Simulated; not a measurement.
**Density-of-states calculation, with input and output: MgO**

- system: MgO (Fm-3m, 2 atoms in the cell)
- method: DFT r2SCAN50, scalar-relativistic, plane waves, PAW, no spin polarisation

The structure derives from an entry of the Crystallography Open Database. Figures and captions count atoms from 1; the log counts them from 0 in places.

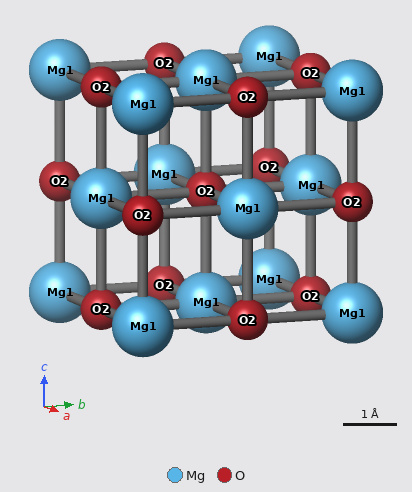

Fig. 1: The structure as given in the input (ball-and-stick view of the cell 4 times as large as that of the calculation, set on its symmetry axes, seen slightly off an axis; atoms are numbered from 1 in the order of the input). An atom can appear more than once, as a periodic image. Near neighbours in the periodic cell (some may lie outside the picture): Mg has 6 O at 2.14 Å; O has 6 Mg at 2.14 Å.

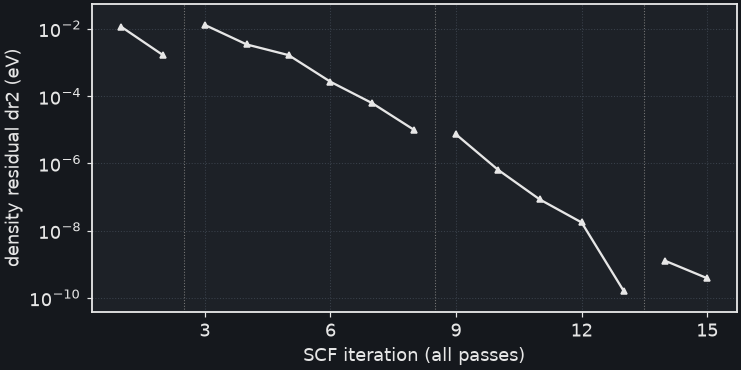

Fig. 2: Convergence of the self-consistent field: density residual dr2 against the SCF iteration. The run starts with a semilocal functional; after that each stretch between dotted lines is one SCF of the hybrid functional between two exact rebuilds of the exchange operator by the outer loop. Early passes are stopped at a loose threshold. The passes take 2, 6, 5 and 2 iterations.

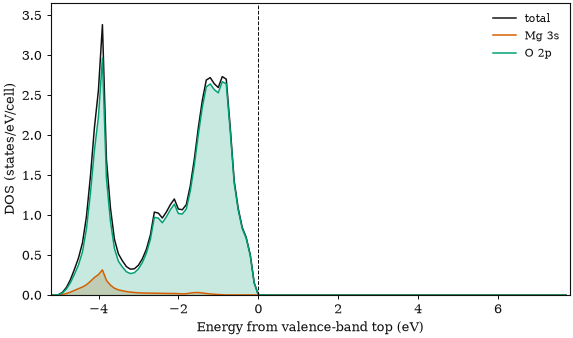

Fig. 3: Density of states (projected on Löwdin-orthogonalised atomic shells), with energies from the valence-band top. There is a gap of 9.60 eV on the k-point mesh.

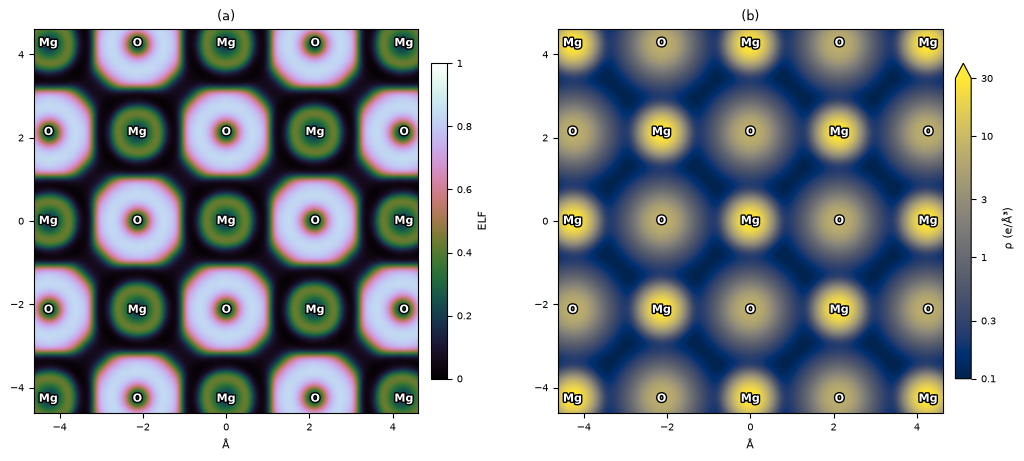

Fig. 4: (a) electron localisation function; (b) valence electron density on the (001) plane of the conventional cell. The section cuts through Mg and O sites. Away from the nuclei the density in this plane falls to 0.1 e/Å³ at its lowest. In a PAW calculation such maps are meaningful between the atoms, not at the nuclei.

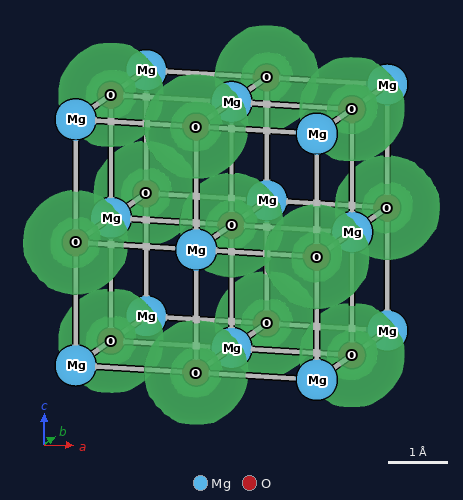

Fig. 5: Isosurface of the ELF at 0.75 (green), seen slightly off an axis. Only the valence region is drawn (cores and ρ < 0.01 e/Å³ removed). Sticks mark near contacts. The outline is the cell set on symmetry axes.

These pictures come from the run below.

Input
```yaml
crystal:
  lattice:
    - [0.0, 2.135149143, 2.135149143]
    - [2.135149143, 0.0, 2.135149143]
    - [2.135149143, 2.135149143, 0.0]
  atoms:
    - { symbol: Mg, position: [0.0, 0.0, 0.0] }
    - { symbol: O, position: [0.5, 0.5, 0.5] }
basis:
  ecutwfc: 500
  ecutrho_ratio: 4
kpoints:
  mp_grid: { grid: [6, 6, 6] }
hamiltonian:
  xc: r2scan50
scf:
  occupations: { method: gaussian, width: 0.05 }
  n_extra_bands: 9
output:
  forces: true
  stress: true
  eigenvalues: true
  populations: true
  dos: { projected: true, de: 0.02 }
  write_density: true
  write_potential: true
  elf: true
  volumetric_format: npy
```

Launched with:
```bash
dft run input.yaml --threads 4 --pin off --max-ram 8192MiB --backend cpu --events-out ev --progress --plain --runs-dir out
```

The program's output
```
Warning: output.stress: scf.convergence.dr2_threshold = 1e-7 eV (the SCF's general default) is looser than the 2e-10 eV advised for a printed stress (1e-10 eV for each atom of the cell: 2). What an SCF threshold leaves in a stress goes as its square root, and in the free energy as the threshold itself, and one threshold admits the most on a small cell: of the crystals measured, under no hybrid functional and no lock of the moments, on runs that ended without the residual-converged pass, on stresses that held no estimate of that error, the worst erred by over 100 MPa in a component at 1e-7 eV an atom and by under 5 at 1e-10. Set scf.convergence.dr2_threshold to 2e-10 eV or tighter. The threshold is an SCF's pass mark: one that does not reach it within its budget of iterations ends unconverged, or closes short of it on a stop that the run arms, and scf.convergence.dr2_threshold's page says what that costs each kind of run
Warning: output.stress: scf.exx.energy_threshold = 1e-6 eV is looser than the 2e-8 eV advised for a stress under a hybrid functional (1e-8 eV for each atom of the cell: 2). Every SCF of the exchange loop can meet its threshold on dr2 while the loop round them stops early: no threshold on dr2 bounds what that leaves in the stress. Set scf.exx.energy_threshold to 2e-8 eV or tighter. The threshold is the loop's pass mark: a loop that does not reach it within its budget of cycles ends unconverged, and scf.exx.energy_threshold's page has the law
scf.n_extra_bands = 9 over 8 filled bands (N_el = 16.0): the run solves 17 bands
Engine: dft, aarch64-unknown-linux-gnu
Pseudopotentials: kind: paw
Pseudopotential: Mg, paw, valence charge 10, recommended cutoff 500 eV (meta_gga), Mg.paw
Pseudopotential: O, paw, valence charge 6, recommended cutoff 500 eV (meta_gga), O.paw
Functional definition: r2SCAN50
  parameter a = 0.5
  parameter k0 = 0.174
  parameter k1 = 0.065
  parameter a1 = 4.9479
  exchange = (1 - a)*r2scan_x(k0 = k0, k1 = k1, a1 = a1) + a*exact_x
  correlation = r2scan_c
Crystal: 2 atoms, lattice volume = 19.468 Å³
Basis set: ecut = 500 eV, 531 PW (Γ), exchange–correlation on 96×96×96 points (64 copies of the dense FFT grid, shifted against one another)
Bands: 17, of which v1, the nominal top of the filled ones, is band 8 counted from 1 (7 counted from 0)
Symmetry: 48 space group operations
Space group: Fm-3m (ITA 225), of the structure as read, at distance tolerance 2.7e-5 Å
k-points: 16 of 216
Non-local potential: Mg, projectors of the file, l = 0: 3, l = 1: 2, l = 2: 1
Non-local potential: O, projectors of the file, l = 0: 2, l = 1: 2, l = 2: 1
PAW form: soft (Blöchl's): semilocal exchange-correlation on the pseudo side does not see the compensation charge
PAW frozen core: Mg, regenerated for the run's functional, and the local potential with it (the file was generated under x = pbe(κ = 0.804, μ = 0.2195149727645171), c = pbe(β = 0.06672455060314922))
PAW frozen core: O, regenerated for the run's functional, and the local potential with it (the file was generated under x = pbe(κ = 0.804, μ = 0.2195149727645171), c = pbe(β = 0.06672455060314922))
PAW one-centre angular grid: Mg, 302 points (default); XC on 224 Gauss nodes
PAW one-centre angular grid: O, 302 points (default); XC on 160 Gauss nodes
Initial density: superposition of atomic densities (neutral atoms: chi_scale 0, normalization atom), corrected by the library's trained network
Initial wavefunctions: pseudopotential atomic-orbital guess
Functional: x = r2scan, c = r2scan; τ floored in thin density (d = 2e-4 eV/Å³), warm-up for x = 0.5 r2scan + 0.5 exact, c = r2scan; τ floored in thin density (d = 2e-4 eV/Å³)
SCF iter   1: F=—  HF=-2498.237961 eV  |F-HF|=—  |Δ(HF+E_count)|=         —  Δρ=9.78e-3  dr2=1.16e-2  dr2_τ=6.46e-2  ethr=1.77e-3  ⟨swp⟩=6.2  Hψ=1247  notcnv=0
preconditioner: auto → none  [insulator: Δε(μ)=5.159 eV  Ē_g=26.358 eV  σ=0.050 eV  W_gap=1.00  n_scr=8 (ndim 8)  ℏωp=23.8 eV  f_vac=0.000  D(μ)=0.00/eV (n_scr^D=0)]
SCF iter   2: F=-2498.315870 eV  HF=-2498.315926 eV  |F-HF|=5.67e-5  |Δ(HF+E_count)|=   7.80e-2  Δρ=4.77e-3  dr2=1.66e-3  dr2_τ=2.83e-4  ethr=7.26e-5  ⟨swp⟩=3.7  Hψ=783  notcnv=0
SCF 1 stopped early in 2 iterations: F = -2498.315870 eV  dr2 = 1.66e-3
  greatest PAW one-centre occupation: 1.000 electrons in one spin orbital (limit 2), on the Mg atom at site 0 (counted from 0), in its partial waves of l = 0
Initial density: handed on by an earlier stage of this run
Initial wavefunctions: those handed on with the density
Functional: x = 0.5 r2scan + 0.5 exact, c = r2scan; τ floored in thin density (d = 2e-4 eV/Å³)
Frozen-core exchange: fock
SCF iter   1: F=—  HF=-2497.179169 eV  |F-HF|=—  |Δ(HF+E_count)|=         —  Δρ=1.25e-2  dr2=1.31e-2  dr2_τ=8.60e-4  ethr=1.04e-4  ⟨swp⟩=4.3  Hψ=998  notcnv=0
preconditioner: auto → none  [insulator: Δε(μ)=9.500 eV  Ē_g=32.053 eV  σ=0.050 eV  W_gap=1.00  n_scr=8 (ndim 8)  ℏωp=23.8 eV  f_vac=0.000  D(μ)=0.00/eV (n_scr^D=0)]
SCF iter   2: F=—  HF=-2497.173047 eV  |F-HF|=—  |Δ(HF+E_count)|=   6.12e-3  Δρ=5.64e-3  dr2=3.44e-3  dr2_τ=3.12e-4  ethr=7.44e-5  ⟨swp⟩=2.0  Hψ=449  notcnv=0
iter 3 solved again at ethr=2.34e-7 eV; its pass at ethr=1.40e-5 eV (dr2=3.75e-5 eV) is discarded
SCF iter   3: F=—  HF=-2497.171744 eV  |F-HF|=—  |Δ(HF+E_count)|=   1.30e-3  Δρ=4.42e-4  dr2=1.66e-3  dr2_τ=6.04e-6  ethr=2.34e-7  ⟨swp⟩=3.0  Hψ=982  notcnv=0
SCF iter   4: F=—  HF=-2497.180495 eV  |F-HF|=—  |Δ(HF+E_count)|=   8.75e-3  Δρ=1.18e-3  dr2=2.68e-4  dr2_τ=3.10e-6  ethr=2.34e-7  ⟨swp⟩=4.0  Hψ=741  notcnv=0
SCF iter   5: F=—  HF=-2497.180407 eV  |F-HF|=—  |Δ(HF+E_count)|=   8.83e-5  Δρ=2.26e-4  dr2=6.17e-5  dr2_τ=1.20e-6  ethr=2.34e-7  ⟨swp⟩=3.0  Hψ=484  notcnv=0
SCF iter   6: F=-2497.180686 eV  HF=-2497.180689 eV  |F-HF|=3.35e-6  |Δ(HF+E_count)|=   2.82e-4  Δρ=2.28e-4  dr2=9.90e-6  dr2_τ=1.49e-7  ethr=3.47e-8  ⟨swp⟩=4.0  Hψ=637  notcnv=0
SCF 2 stopped early in 6 iterations: F = -2497.180686 eV  dr2 = 9.90e-6
hybrid outer 1: dexx = +1.087e-2 eV, tail = 3.46e-4 eV
Frozen-core exchange: fock
SCF iter   1: F=—  HF=-2497.180796 eV  |F-HF|=—  |Δ(HF+E_count)|=         —  Δρ=2.05e-4  dr2=7.31e-6  dr2_τ=4.75e-7  ethr=1.08e-5  ⟨swp⟩=2.2  Hψ=547  notcnv=0
preconditioner: auto → none  [insulator: Δε(μ)=9.598 eV  Ē_g=32.012 eV  σ=0.050 eV  W_gap=1.00  n_scr=8 (ndim 8)  ℏωp=23.8 eV  f_vac=0.000  D(μ)=0.00/eV (n_scr^D=0)]
SCF iter   2: F=—  HF=-2497.180792 eV  |F-HF|=—  |Δ(HF+E_count)|=   3.66e-6  Δρ=4.20e-5  dr2=6.52e-7  dr2_τ=5.45e-8  ethr=3.88e-8  ⟨swp⟩=3.1  Hψ=507  notcnv=0
Mixer restart at iter 2: flushing history
SCF iter   3: F=—  HF=-2497.180794 eV  |F-HF|=—  |Δ(HF+E_count)|=   1.76e-6  Δρ=2.69e-5  dr2=8.51e-8  dr2_τ=6.03e-9  ethr=7.21e-10  ⟨swp⟩=4.0  Hψ=672  notcnv=0
SCF iter   4: F=—  HF=-2497.180794 eV  |F-HF|=—  |Δ(HF+E_count)|=   3.66e-8  Δρ=1.13e-5  dr2=1.76e-8  dr2_τ=2.52e-9  ethr=4.77e-10  ⟨swp⟩=3.2  Hψ=457  notcnv=0
SCF iter   5: F=-2497.180794 eV  HF=-2497.180794 eV  |F-HF|=7.28e-12  |Δ(HF+E_count)|=   1.95e-9  Δρ=1.08e-6  dr2=1.66e-10  dr2_τ=1.02e-10  ethr=8.99e-11  ⟨swp⟩=3.2  Hψ=534  notcnv=0
SCF 3 converged in 5 iterations: F = -2497.180794 eV  dr2 = 1.66e-10
  Residual-converged pass: ⟨swp⟩=3.0  Hψ=474  notcnv=0  max |occ|·‖R‖ = 2.2e-6 eV (tolerance 2.4e-6 eV)  dr2=1.72e-10  dr2_τ=1.04e-10  dr2_onsite=3.25e-11  max |Δocc| = 0.0e0
hybrid outer 2: dexx = +2.280e-6 eV, tail = 9.85e-8 eV, Δε = 9.59e-3 eV (about 4.41e-4 eV left of the loop's levels)
Frozen-core exchange: fock
SCF iter   1: F=—  HF=-2497.180794 eV  |F-HF|=—  |Δ(HF+E_count)|=         —  Δρ=4.75e-6  dr2=1.27e-9  dr2_τ=2.36e-10  ethr=3.08e-9  ⟨swp⟩=3.9  Hψ=611  notcnv=0
preconditioner: auto → none  [insulator: Δε(μ)=9.596 eV  Ē_g=32.010 eV  σ=0.050 eV  W_gap=1.00  n_scr=8 (ndim 8)  ℏωp=23.8 eV  f_vac=0.000  D(μ)=0.00/eV (n_scr^D=0)]
SCF iter   2: F=-2497.180794 eV  HF=-2497.180794 eV  |F-HF|=2.36e-10  |Δ(HF+E_count)|=   2.81e-9  Δρ=2.68e-6  dr2=3.87e-10  dr2_τ=1.26e-10  ethr=6.85e-12  ⟨swp⟩=4.1  Hψ=616  notcnv=0  defer=1
SCF 4 converged in 2 iterations: F = -2497.180794 eV  dr2 = 3.87e-10
  Residual-converged pass: ⟨swp⟩=1.9  Hψ=313  notcnv=0  max |occ|·‖R‖ = 2.4e-6 eV (tolerance 2.4e-6 eV)  dr2=3.87e-10  dr2_τ=1.25e-10  dr2_onsite=8.05e-11  max |Δocc| = 0.0e0
hybrid outer 3: dexx = +2.338e-9 eV, tail = 1.76e-9 eV, Δε = 1.59e-4 eV (about 2.94e-5 eV left of the loop's levels), ΔF = 1.26e-29 eV/Å (tail 1.84e-29)
hybrid SCF converged: 3 outer / 13 inner (+2 warm-up), last move |dexx| = 2.34e-9 eV, tail = 1.76e-9 eV
Stability not checked: this state was not tested for a lower state beside it, because the functional holds exact exchange (a hybrid, or Hartree-Fock), whose exchange loop this test does not read (fock_operator; see scf.lower_state_search)
Free energy (F): -2497.180794 eV
Frozen-core exchange: fock
Harris-Foulkes:  -2497.180794 eV  (|F-HF|=2.36e-10)
Internal energy: -2497.180794 eV  (E = F + TS)
E sigma→0 (E₀):  -2497.180794 eV
Fermi energy:    8.996059 eV
--- Per-component energies (eV) ---
  E_band       = -416.676155
  E_kinetic    = 256.815727
  E_local      = -1630.211514  (includes V_loc(G=0)·N_el)
  E_nonlocal   = 139.771336
  E_hartree    = 566.189794
  E_xc         = -56.163184
  E_vxc        = -76.875087  (∫ρ·V_xc dr)
  E_exx        = -156.602237  (= α·E_x^exact, valence–valence)
  E_paw        = -345.056370  (= ΣΔE_a)
  E_vpaw       = 71.822835  (= ΣTr[D̂ρ^β])
  E_aug_tail   = 0.001183  (compensation charges beyond the density's cutoff)
  E_vtau       = 2.824372  (kinetic-family band-sum trace: ∫τ·v_τ [+ j·A + Jᵃ·Aᵃ] dr)
  E_ewald      = -1271.782925
  E_core_change = -0.142603  (= ΣΔE_core)
  E_smearing   = -0.000000  (= −TS)
  E_closure    = -0.000000  (closes the sum)
  Σ components = -2497.180794   (vs F -2497.180794, Δ=4.55e-13)
--- Forces (eV/Å), atoms counted from 1 ---
  atom   1  Mg     0.00000000    -0.00000000    -0.00000000
  atom   2  O      0.00000000     0.00000000     0.00000000
  max |Σ_I F_I| component: 2.52e-29 eV/Å
--- Stress (GPa, compression-positive) ---
      -13.625189      -0.000000       0.000000
        0.000000     -13.625189      -0.000000
       -0.000000       0.000000     -13.625189
  P = ⅓ Tr σ = -13.6252 GPa (-136.252 kbar)
--- Band table (eV; the first three rows and the last of 16) ---
  k-point 0: bands = ["-78.0050", "-40.4568", "-40.4568", "-40.4568", "-16.2404", "4.1977", "4.1977", "4.1977", "13.7941", "25.5462", "25.5462", "25.5462", "29.2843", "31.5496", "31.5496", "34.5369", "34.5369"]
  k-point 1: bands = ["-78.0033", "-40.4752", "-40.4583", "-40.4583", "-15.9436", "2.6199", "4.0019", "4.0019", "15.3099", "23.1476", "26.1622", "26.1622", "30.2230", "30.2230", "32.2099", "35.1846", "37.1710"]
  k-point 2: bands = ["-77.9999", "-40.5116", "-40.4612", "-40.4612", "-15.2870", "0.2094", "3.6355", "3.6355", "16.9924", "22.2164", "26.3861", "26.3861", "31.0079", "31.0079", "31.4363", "39.2167", "40.6009"]
  k-point 15: bands = ["-77.9956", "-40.5088", "-40.4902", "-40.4817", "-14.6368", "0.2939", "1.7352", "2.3557", "20.1215", "21.1053", "22.4544", "26.5074", "30.4887", "34.7462", "36.4855", "38.9683", "41.4278"]
--- Löwdin populations: 2 sites ---
  site symbol       q [e]
     0     Mg      8.4176
     1      O      7.4396
  spilling = 0.008927 (of n_electrons = 16.000000)
```

File populations.tsv
```
# site	symbol	l	j	q
# orbitals = lowdin
# n_electrons = 16.000000
# spilling = 0.008927
0	Mg	0_2S	-	1.995294
0	Mg	0_3S	-	0.422803
0	Mg	1_2P	-	5.999498
1	O	0_2S	-	1.852815
1	O	1_2P	-	5.586753
```

Results in brief

- outcome: converged
- space group (tolerance 0.01 Å): Fm-3m (225)
- electrons treated: 16
- free energy: −2497.1808 eV
- Fermi energy: 8.996 eV
- gap on the k-point mesh: 9.60 eV
- pressure: −13.63 GPa
- largest force (length of the vector): under 0.001 eV/Å
- hardware: 4 threads of Arm Neoverse V1, 24 GiB of memory available, shared host
- wall time: 5.3 s (CPU time 17 s)
- peak memory: 0.67 GiB

Warnings of the run: the exchange loop's threshold is looser than advised for the stress; the SCF threshold is looser than advised for the printed stress. The cell is under a tension of 13.6 GPa at this level, so it is not at its volume of zero pressure.
